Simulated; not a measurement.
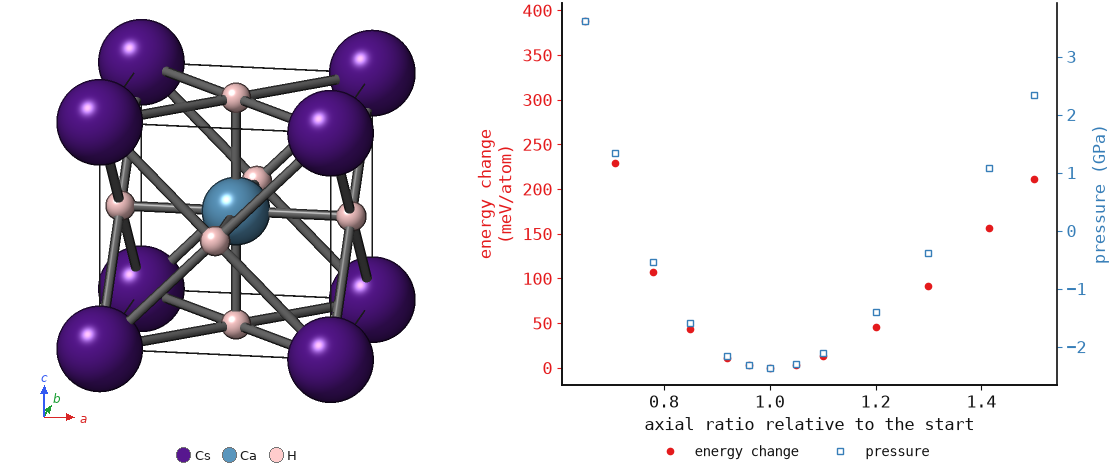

The picture above shows the energy change and pressure against relative axial ratio for CsCaH₃, space group Pm-3m (No. 221). The cell is drawn beside the plot.

Structure:
```yaml
crystal:
  lattice:
    - [4.62119, 0.00000, 0.00000]
    - [0.00000, 4.62119, 0.00000]
    - [0.00000, 0.00000, 4.62119]
  atoms:
    - { symbol: Cs, position: [0.00000, 0.00000, 0.00000] }
    - { symbol: Ca, position: [0.50000, 0.50000, 0.50000] }
    - { symbol: H, position: [0.50000, 0.00000, 0.50000] }
    - { symbol: H, position: [0.00000, 0.50000, 0.50000] }
    - { symbol: H, position: [0.50000, 0.50000, 0.00000] }
```

Computed with an electronic-structure code: deformation of a crystal at fixed volume, lengths along the axis scaled against those across it, fractional coordinates fixed, by plane-wave density functional theory with PAW datasets, free energies less that of the undisturbed cell, pressure positive in compression; scalar-relativistic. Level: LDA, no spin polarisation.

| setting | value |
| --- | --- |
| wave cutoff | 420 eV |
| k mesh | 6×6×6 |
| occupations | Gaussian |
| smearing width | 0.05 eV |
| k shift | (0, 0, 0) (mesh steps) |
| start | as given |
| path | tetragonal |
| axis direction | (0, 0, 1) (Cartesian unit vector) |

Where is the energy change lowest, and are there other minima?

Answer. The lowest computed point is at relative axial ratio 1.000 (0 meV/atom), in a single well.

How does the pressure vary with relative axial ratio?

Answer. It goes from 3.620 GPa at relative axial ratio 0.650 to 2.341 GPa at 1.500, not monotonically, with a low of −2.362 GPa at 1.000, and changes sign near 0.76 and 1.33.

Caveats: reference crystal is not relaxed.

Run times: 13 of the runs behind this (LDA single point; inputs of 5 atoms) needed 1.9 to 3.8 s of wall time each (median 3.5 s), on one thread (processor not recorded). The program was a development build.
